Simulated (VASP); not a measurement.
System: rocksalt GaN, space group Fm-3m, 2 atoms in the primitive cell.

```cif
data_structure
_symmetry_space_group_name_H-M 'Fm-3m'
_symmetry_Int_Tables_number 225
_cell_length_a 4.2216
_cell_length_b 4.2216
_cell_length_c 4.2216
_cell_angle_alpha 90.000
_cell_angle_beta 90.000
_cell_angle_gamma 90.000
_cell_volume 75.24
loop_
_atom_site_label
_atom_site_type_symbol
_atom_site_symmetry_multiplicity
_atom_site_Wyckoff_symbol
_atom_site_fract_x
_atom_site_fract_y
_atom_site_fract_z
_atom_site_occupancy
Ga1 Ga 4 a 0.00000 0.00000 0.00000 1
N1 N 4 b 0.50000 0.00000 0.00000 1
```

Computed with VASP 6.6.1: r2SCAN, VASP PAW PBE potentials, release 64 (Ga_d, N), no spin polarisation, no spin-orbit coupling, 14×14×14 k mesh, 520 eV cutoff, Gaussian smearing of 0.02 eV.

What will the band structure and density of states look like? The path is Γ–X–W–K–Γ–L–U–W–L–K|U–X.

The bands leave a gap. The gap along this path is 1.13 eV and indirect, from the valence-band top between K and Γ to the conduction-band bottom at X; the smallest direct gap is 3.36 eV, at Γ. The direct gaps are 3.36 eV at Γ, 10.31 eV at W and 5.93 eV at U.

The PAW data sets were made with another functional. LDA, GGA and most meta-GGA functionals understate gaps. The usual form of GaN is wurtzite. The cell was derived from a database entry in an earlier step, so it needn't be the measured one.

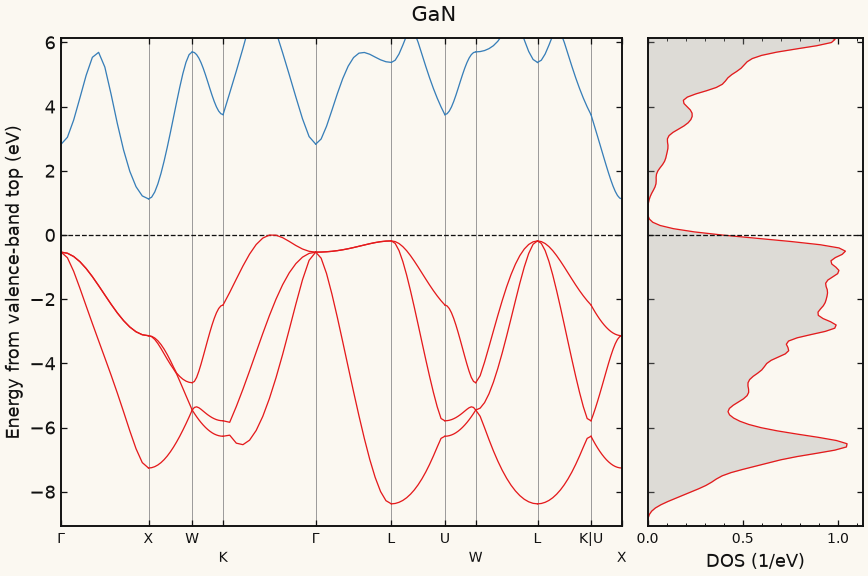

Band structure and density of states. Energies are counted from the top of the valence band. The DOS curve is built from the levels of the k mesh with Gaussians 0.55 eV wide, which also blur the band edges; ripples of that width can come from the mesh.

Time and hardware: the r2SCAN band structure behind this (2 atoms in its input) took 81 s (wall time) on one MPI rank of Intel Xeon 6975P-C (Granite Rapids). The command was `mpirun -np 1 vasp_std > vasp.out`. The host was shared with other jobs, which can slow a run.
